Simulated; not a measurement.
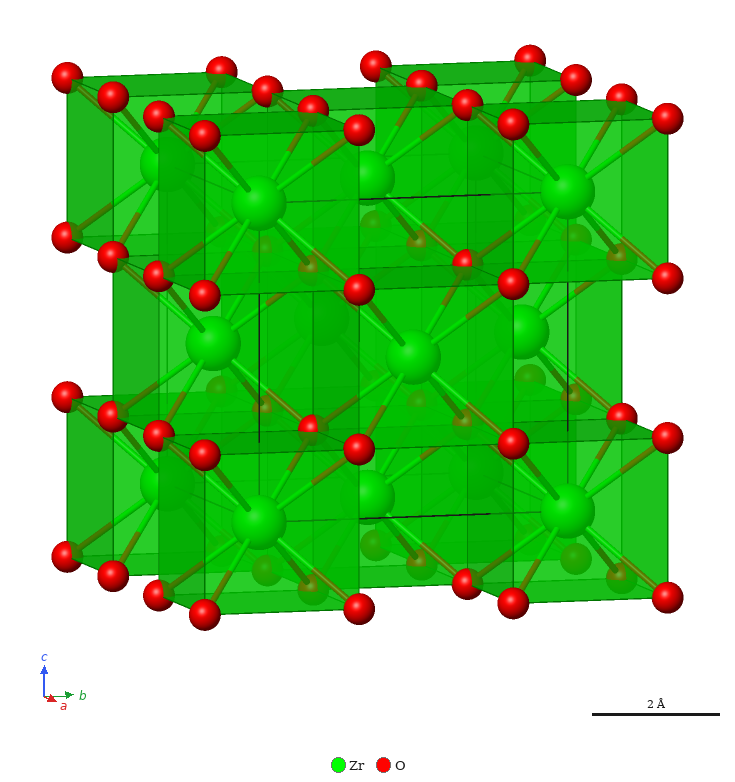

The input geometry (polyhedral view of the cell 4 times as large as that of the calculation, set on its symmetry axes, seen slightly off an axis; polyhedra are completed across the faces of the cell).

# ZrO$_{2}$: field-gradient calculation

- system: ZrO$_{2}$ (3 atoms in the cell)
- method: DFT, PBE, plane waves, PAW, Ueff = 5 eV on Zr d, no spin polarisation

The structure derives from a Materials Project entry.

Input file
```yaml
crystal:
  lattice:
    - [0.0, 2.5450727058, 2.5450727058]
    - [2.5450727058, 0.0, 2.5450727058]
    - [2.5450727058, 2.5450727058, 0.0]
  atoms:
    - { symbol: Zr, position: [0.0, 0.0, 0.0] }
    - { symbol: O, position: [0.25, 0.25, 0.25] }
    - { symbol: O, position: [0.75, 0.75, 0.75] }
  symmetry: { detect: false }
kpoints:
  mp_grid: { grid: [6, 6, 6] }
scf:
  occupations: { method: fermi_dirac, width: 0.02 }
  algorithm: density_mixing
hamiltonian:
  xc: pbe
  pseudopotentials: { kind: paw, frozen_core: stored }
  hubbard: { sites: [{ species: Zr, l: d, u_eff: 5.0 }], double_counting: fll }
output:
  forces: true
  stress: true
  populations: true
  efg: { quadrupole_moments_barn: { Zr: -0.176, O: -0.02558 } }
```

Hardware: 1 thread of Intel Xeon (Granite Rapids), 64 GiB of memory available, shared host.

Run as:
```bash
dft run input.yaml --threads 1 --pin off --max-ram 3072MiB --backend cpu --events-out ev --progress --plain --runs-dir out
```

Output
```
Zr: projections on atomic orbitals take those of the free atom [Ar 3d10] 4s2 4p6 4d2 5s2, of charge +0.00 (hamiltonian.pseudopotentials.projection_atoms); the dataset's partial waves leave at most 4.4e-6 of an orbital's norm unspanned inside its sphere
O: projections on atomic orbitals take those of the free atom [He] 2s2 2p4, of charge +0.00 (hamiltonian.pseudopotentials.projection_atoms); the dataset's partial waves leave at most 1.9e-8 of an orbital's norm unspanned inside its sphere
Zr: output.efg is read without spin–orbit coupling, which moves field gradients at and beside such atoms by some per cent and up to a factor of two; PAW files take it under magnetization.noncollinear and magnetization.spin_orbit
Engine: dft, x86_64-unknown-linux-gnu
Pseudopotentials: kind: paw
Pseudopotential: Zr, paw, valence charge 12, recommended cutoff 420 eV (normal), Zr.paw
Pseudopotential: O, paw, valence charge 6, recommended cutoff 420 eV (normal), O.paw
Functional definition: PBE
  parameter kappa = 0.804
  parameter beta = 0.06672455060314922
  exchange = pbe_x(kappa = kappa, mu = beta*pi^2/3)
  correlation = pbe_c(beta = beta)
Crystal: 3 atoms, lattice volume = 32.971 Å³
Basis set: ecut = 420 eV, 645 PW (Γ), exchange–correlation on 50×50×50 points (8 copies of the dense FFT grid, shifted against one another)
Bands: 16, of which v1, the nominal top of the filled ones, is band 12 counted from 1 (11 counted from 0)
Symmetry: 1 space group operations
k-points: 112 of 216 (time reversal used)
Non-local potential: Zr, projectors of the file, l = 0: 3, l = 1: 2, l = 2: 2, l = 3: 2
Non-local potential: O, projectors of the file, l = 0: 2, l = 1: 2, l = 2: 1
PAW form: soft (Blöchl's): semilocal exchange-correlation on the pseudo side does not see the compensation charge
PAW one-centre angular grid: Zr, 590 points (default); XC on 64 Gauss nodes
PAW one-centre angular grid: O, 110 points (default); XC on 64 Gauss nodes
Initial density: superposition of atomic densities (chi_scale 0.1, normalization cell, long waves kept (reshape's long-wave potential 0.00 eV rms))
Initial wavefunctions: pseudopotential atomic-orbital guess
Functional: x = pbe(κ = 0.804, μ = 0.2195149727645171), c = pbe(β = 0.06672455060314922)
SCF iter   1: F=—  HF=-5320.194084 eV  |F-HF|=—  |Δ(HF+E_count)|=         —  Δρ=8.17e-2  dr2=2.39e0  ethr=3.10e-3  ⟨swp⟩=5.9  Hψ=8117  notcnv=0
preconditioner: auto → none  [insulator: Δε(μ)=5.332 eV  Ē_g=18.508 eV  σ=0.020 eV  W_gap=1.00  n_scr=14 (ndim 8)  ℏωp=30.3 eV  f_vac=0.000  D(μ)=0.00/eV (n_scr^D=0)  ε∞_Penn≈3.7]
SCF iter   2: F=—  HF=-5319.983716 eV  |F-HF|=—  |Δ(HF+E_count)|=   2.10e-1  Δρ=6.76e-2  dr2=8.83e-1  ethr=3.10e-3  ⟨swp⟩=2.3  Hψ=4063  notcnv=0
SCF iter   3: F=—  HF=-5319.827853 eV  |F-HF|=—  |Δ(HF+E_count)|=   1.56e-1  Δρ=1.95e-2  dr2=9.09e-2  ethr=3.10e-3  ⟨swp⟩=2.0  Hψ=3040  notcnv=0
SCF iter   4: F=—  HF=-5319.864049 eV  |F-HF|=—  |Δ(HF+E_count)|=   3.62e-2  Δρ=3.55e-3  dr2=2.95e-3  ethr=3.79e-4  ⟨swp⟩=2.0  Hψ=3032  notcnv=0
SCF iter   5: F=—  HF=-5319.866797 eV  |F-HF|=—  |Δ(HF+E_count)|=   2.75e-3  Δρ=6.04e-4  dr2=7.42e-5  ethr=1.23e-5  ⟨swp⟩=2.4  Hψ=3236  notcnv=0
SCF iter   6: F=—  HF=-5319.866901 eV  |F-HF|=—  |Δ(HF+E_count)|=   1.04e-4  Δρ=1.13e-4  dr2=4.18e-6  ethr=3.09e-7  ⟨swp⟩=2.4  Hψ=3085  notcnv=0
SCF iter   7: F=—  HF=-5319.866900 eV  |F-HF|=—  |Δ(HF+E_count)|=   8.96e-7  Δρ=2.44e-5  dr2=1.68e-7  ethr=1.74e-8  ⟨swp⟩=2.0  Hψ=2373  notcnv=0
SCF iter   8: F=—  HF=-5319.866900 eV  |F-HF|=—  |Δ(HF+E_count)|=   3.41e-8  Δρ=2.91e-5  dr2=2.48e-7  ethr=4.17e-10  ⟨swp⟩=6.1  Hψ=8307  notcnv=0
SCF iter   9: F=-5319.866900 eV  HF=-5319.866900 eV  |F-HF|=3.11e-10  |Δ(HF+E_count)|=   5.65e-8  Δρ=1.31e-6  dr2=4.56e-10  ethr=4.17e-10  ⟨swp⟩=2.9  Hψ=6622  notcnv=0
SCF 1 converged in 9 iterations: F = -5319.866900 eV  dr2 = 4.56e-10
  greatest PAW one-centre occupation: 0.995 electrons in one spin orbital (limit 2), on the Zr atom at site 0 (counted from 0), in its partial waves of l = 0
```

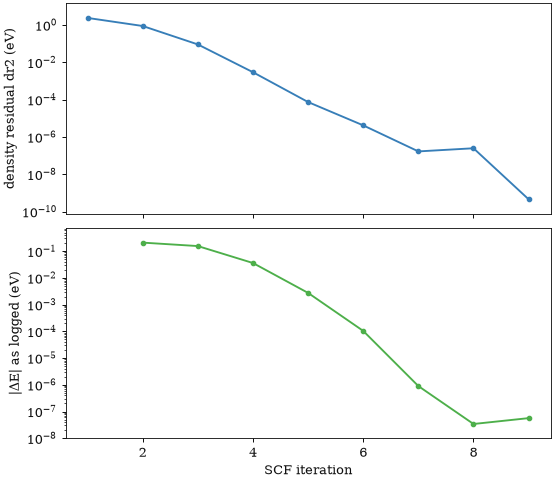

Convergence of the self-consistent field: density residual dr2 and size of the energy change against the SCF iteration. The residual falls almost steadily, with no more than small rises.

```
SCF converged after 9 iterations
Free energy (F): -5319.866900 eV
Harris-Foulkes:  -5319.866900 eV  (|F-HF|=3.11e-10)
Internal energy: -5319.866900 eV  (E = F + TS)
E sigma→0 (E₀):  -5319.866900 eV
Fermi energy:    14.913410 eV
--- Per-component energies (eV) ---
  E_band       = -56.216336
  E_kinetic    = 689.784145
  E_local      = -1141.934518  (includes V_loc(G=0)·N_el)
  E_nonlocal   = 170.158718
  E_hartree    = 378.445403
  E_xc         = -312.780675
  E_vxc        = -383.861704  (∫ρ·V_xc dr)
  E_hubbard    = 3.763778  (on-site DFT+U / exact-exchange correction)
  E_vhub       = 2.725236  (the Hubbard potential's part of the band-sum identity)
  E_paw        = -3268.862515  (= ΣΔE_a)
  E_vpaw       = -149.983962  (= ΣTr[D̂ρ^β])
  E_aug_tail   = 0.005076  (compensation charges beyond the density's cutoff)
  E_ewald      = -1838.446312
  E_smearing   = -0.000000  (= −TS)
  E_closure    = -0.000000  (closes the sum)
  Σ components = -5319.866900   (vs F -5319.866900, Δ=0.00e0)
--- Forces (eV/Å), atoms counted from 1 ---
  atom   1  Zr    -0.00000007    -0.00000010    -0.00000069
  atom   2  O     -0.00000029     0.00000045     0.00000058
  atom   3  O      0.00000031    -0.00000036    -0.00000018
  max |Σ_I F_I| component: 2.93e-7 eV/Å
--- Stress (GPa, compression-positive) ---
       10.446150       0.000002       0.000002
        0.000002      10.446149      -0.000002
        0.000002      -0.000002      10.446150
  P = ⅓ Tr σ = 10.4461 GPa (104.461 kbar)
--- PAW observables at the nuclei: V_zz in 10²¹ V/m², potentials from the cell's mean, atoms counted from 1 ---
  atom   1  Zr V_zz =    +0.000001   η = 0.3658   by run symmetry: not_imposed   C_q = -0.0000 MHz
            electrostatic potential = -5925.884640 V   contact ρ = none
  atom   2  O  V_zz =    -0.000000   η = 0.5357   by run symmetry: not_imposed   C_q = +0.0000 MHz
            electrostatic potential = -629.979791 V   contact ρ = none
  atom   3  O  V_zz =    -0.000000   η = 0.6757   by run symmetry: not_imposed   C_q = +0.0000 MHz
            electrostatic potential = -629.979953 V   contact ρ = none
--- Band table (eV; the first three rows and the last of 112) ---
  k-point 0: bands = ["-36.4152", "-14.1861", "-14.1861", "-14.1861", "-5.6838", "-3.0342", "7.5789", "7.5789", "7.5789", "12.0332", "12.0332", "12.0332", "17.2212", "17.2212", "18.8724", "22.2148"]
  k-point 1: bands = ["-36.4028", "-14.3544", "-14.2026", "-14.2026", "-5.3221", "-3.2423", "7.8261", "7.8261", "8.2191", "11.4045", "11.6818", "11.6818", "17.5656", "17.5656", "19.5753", "21.4070"]
  k-point 2: bands = ["-36.3702", "-14.6653", "-14.2356", "-14.2356", "-4.6643", "-3.5107", "8.3623", "8.3623", "9.4246", "10.4329", "11.1144", "11.1144", "17.8338", "17.8338", "18.9875", "21.4150"]
  k-point 111: bands = ["-36.3510", "-14.8097", "-14.2522", "-14.2522", "-4.4597", "-3.4819", "8.6554", "8.6554", "9.9510", "10.0181", "10.8784", "10.8784", "17.7366", "17.7366", "18.9851", "21.3686"]
Occupation matrices written to [file]
--- Löwdin populations: 3 sites ---
  site symbol       q [e]
     0     Zr     10.3127
     1      O      6.7831
     2      O      6.7831
  spilling = 0.005048 (of n_electrons = 24.000000)
```

Summary

```tsv
quantity	value
outcome	converged
space group (tolerance 0.01 Å)	Fm-3m (225)
electrons treated	24
free energy	−5319.8669 eV
Fermi energy	14.913 eV
gap on the k-point mesh	4.62 eV
pressure	10.45 GPa
field gradient V_zz (10²¹ V/m²)	zero at all sites
largest force (length of the vector), held atoms and coordinates included	under 0.001 eV/Å
wall time	7.7 s
peak memory	0.4 GiB
```

Remarks

Settings chosen away from the usual ones: crystal.symmetry = {"detect": false}, scf.algorithm = "density_mixing", hamiltonian.hubbard = {"sites": [{"species": "Zr", "l": "d", "u_eff": 5.0}], "double_counting": "fll"}. Warnings of the run: the field gradients leave out spin–orbit coupling. The cell is under a pressure of 10.4 GPa at this level, so it is not at its equilibrium volume.
